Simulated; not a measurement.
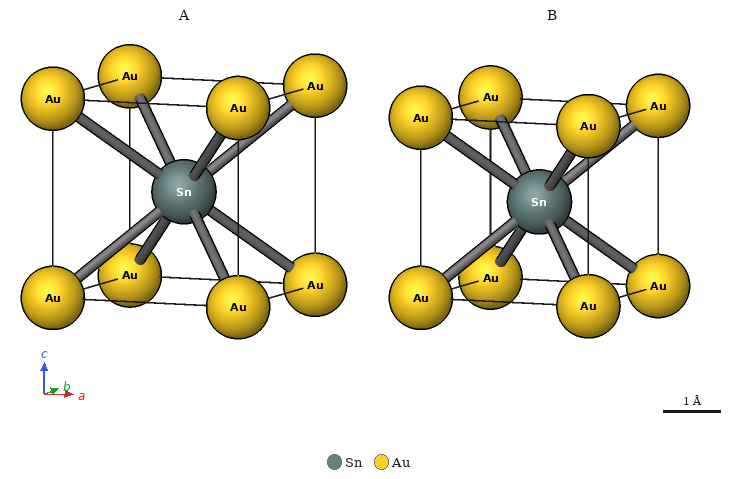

Two geometries of solid SnAu (a generated structure, set up in Pm-3m) (coarse preliminary run), drawn at one scale. One is the start of a relaxation, the other its converged end. Style: ball-and-stick. Shown: the cell of the calculation, slightly off an axis.

Theory: DFT PBE, scalar-relativistic, plane waves, PAW. (plane-wave cutoff 420 eV; k-point mesh 6 × 6 × 6; occupations gaussian; smearing width 0.1 eV; no spin polarisation; cell and atoms relaxed; force threshold 0.05 eV/Å; at most 60 steps)

### Which of the two is the end point?

Structure A is the relaxed one. Case: Mn → Sn on all its sites, cell and atoms relaxed. No atom moves by more than 0.005 Å relative to the cell. The volume changes by +35.1 %, with a = b = c 3.216 → 3.556 Å (+10.6 %). Among the contacts that change: Au–Sn 2.785 → 3.079 Å. The space group stays Pm-3m (No. 221). Over 4 accepted moves (5 points after the start) the energy falls by 695 meV per atom. All forces vanish by symmetry, so only the cell relaxes. Pressure: 50.49 GPa at the start and 0.49 GPa at the end. At 1 point the geometry stayed and the basis and grid were re-selected for the new cell (energy shift of 6.1 meV per atom at most each time).

Cost: the PBE cell relaxation behind this (2 atoms in its input) needed 4.3 s (wall time) on one thread (processor not recorded). Command: `dft run input.yaml --threads 1 --pin off --max-ram 1331MiB --backend cpu --events-out ev --progress --plain --runs-dir out`. The program was a development build.
